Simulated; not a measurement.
The structure in question:

```
CELL_PARAMETERS angstrom
-4.00346 0.00000 0.00000
-2.00173 -3.46709 0.00000
0.00000 0.00000 19.15265
ATOMIC_POSITIONS crystal
Ge 0.00000 0.00000 0.26434
Ge 0.00000 0.00000 0.39230
Ge 0.00000 0.00000 0.60770
Ge 0.00000 0.00000 0.73566
Ge 0.33333 0.33333 0.22127
Ge 0.66667 0.66667 0.43537
Ge 0.66667 0.66667 0.56463
Ge 0.33333 0.33333 0.77873
```

**Say what kind of structure these coordinates give.**

The element is germanium. The cell holds eight atoms. With all contacts inside bonding distance counted, the coordination numbers are Ge 3 to 4 (mean 3.8). The contacts within bonding distance build Ge layers parallel to (001).

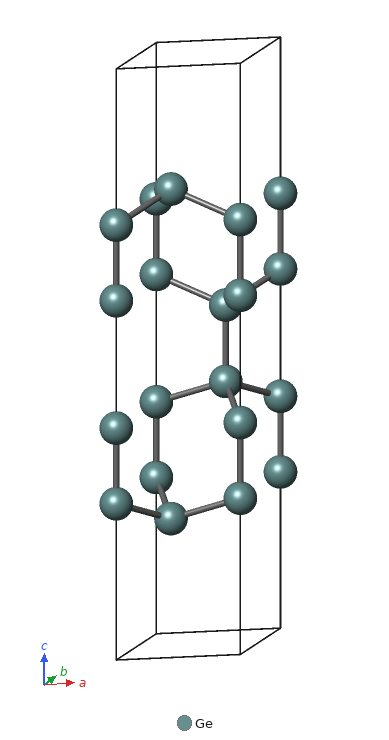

Ball-and-stick drawing of the structure, looking slightly off an axis. The simulation cell is drawn as a box.

Starting structure: a structure listed in the Materials Project. The crystal was then opened or pressed together across a cut. The program was used for an electronic-structure calculation on it.

The r2SCAN single point behind this (8 atoms in its input) took 30 s of wall time on 2 threads of virtual AMD Turin (Zen 5), with a peak memory of 1.2 GiB. The host was shared, so the time is rough. The program was a development build.
